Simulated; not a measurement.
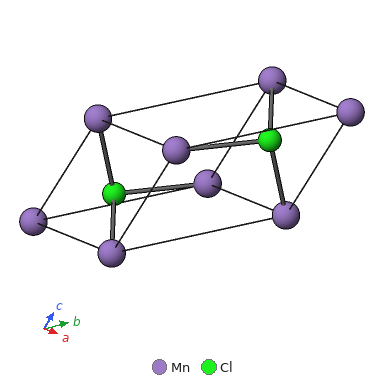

System: MnCl₂, space group R-3m (No. 166). The picture shows the cell.

Input file:
```
crystal:
  lattice:
    - [1.839587147, 1.0620861345, 5.8449602422]
    - [-1.839587147, 1.0620861345, 5.8449602422]
    - [0.0, -2.124172269, 5.8449602422]
  atoms:
    - { symbol: Mn, position: [0.0, 0.0, 0.0], spin: 4.81 }
    - { symbol: Cl, position: [0.2544324814, 0.2544324814, 0.2544324814] }
    - { symbol: Cl, position: [0.7455675186, 0.7455675186, 0.7455675186] }
basis:
  ecutwfc: 420
  ecutrho_ratio: 4
kpoints:
  mp_grid: { grid: [8, 8, 8] }
  band_path:
    path:
      - [[0.0, 0.0, 0.0], [0.5, 0.5, 0.5], [0.81132105, 0.18867895, 0.5]]
      - [[0.5, -0.18867895, 0.18867895], [0.5, 0.0, 0.0], [0.0, 0.0, 0.0], [0.34433948, -0.34433948, 0.0]]
      - [[0.65566052, 0.0, 0.34433948], [0.5, 0.0, 0.5], [0.0, 0.0, 0.0]]
    npoints: 6
hamiltonian:
  xc: pbe
scf:
  occupations: { method: gaussian, width: 0.05 }
  lower_state_search: "off"
output:
  forces: true
  stress: true
  eigenvalues: true
  populations: true
  eigenstates:
    nscf_kmesh: { grid: [8, 8, 8] }
    top_band: c45
    exchange_couplings: { magnetic: [{ site: 0 }] }
    magnetocrystalline_anisotropy: {}
magnetization:
  spin_polarized: true
checkpoint:
  read: start.run
  write: ck
  compress: false
  write_wavefunctions: false
  write_every: 100000
```

Command:
```bash
dft run input.yaml --threads 4 --pin off --max-ram 9216MiB --backend cpu --events-out ev --progress --plain --runs-dir out
```

Method: plane-wave density functional theory, PAW datasets, Gaussian smearing 0.05 eV: exchange couplings of a collinear magnet by the force theorem, energy is minus the sum of J e_i.e_j over ordered pairs of unit vectors (each pair twice, positive J parallel). Level: PBE, collinear spin. The state reached is ferromagnetic.

| setting | value |
| --- | --- |
| PAW set | soft_2 |
| wave cutoff | 420 eV |
| k mesh | 8×8×8 |

What does the calculation give for the exchange couplings J of atom 1 (Mn) to its nearest 6 shells of magnetic neighbours? The cases: 3.68 Å; 6.22 Å; 6.37 Å; 7.23 Å; 7.36 Å; 8.11 Å.

The nearest shell has J = −2.07 meV, which favours antiparallel moments. The least value, −2.070 meV, is that of 3.68 Å, and the largest, −0.011 meV, that of 6.22 Å. In rising order: 3.68 Å (−2.070), 7.36 Å (−0.181), 7.23 Å (−0.086), 6.37 Å (−0.069), 8.11 Å (−0.025), 6.22 Å (−0.011), in meV. The number of such neighbours is 6 for 3.68 Å, 6 for 6.22 Å, 6 for 6.37 Å, 6 for 7.23 Å, 6 for 7.36 Å and 12 for 8.11 Å. The partner atom is 1 in every case.

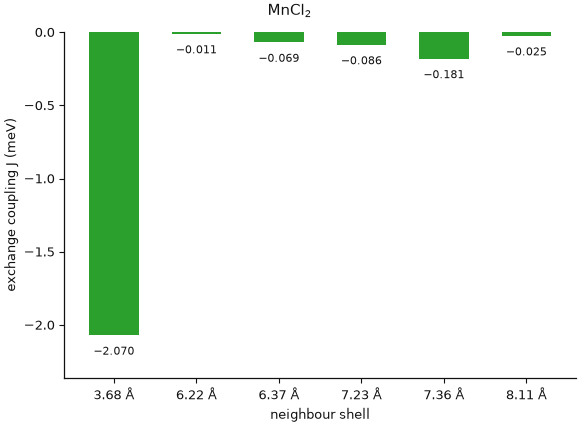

Caveats: not tested for a lower state.

Run time: the run behind this (3 atoms in its input, 2 SCF iterations) took 1.9 min of wall time on 4 threads of Arm Neoverse V1, with a peak memory of 1.4 GiB. The host was shared, so the time is rough. The program was a development build.
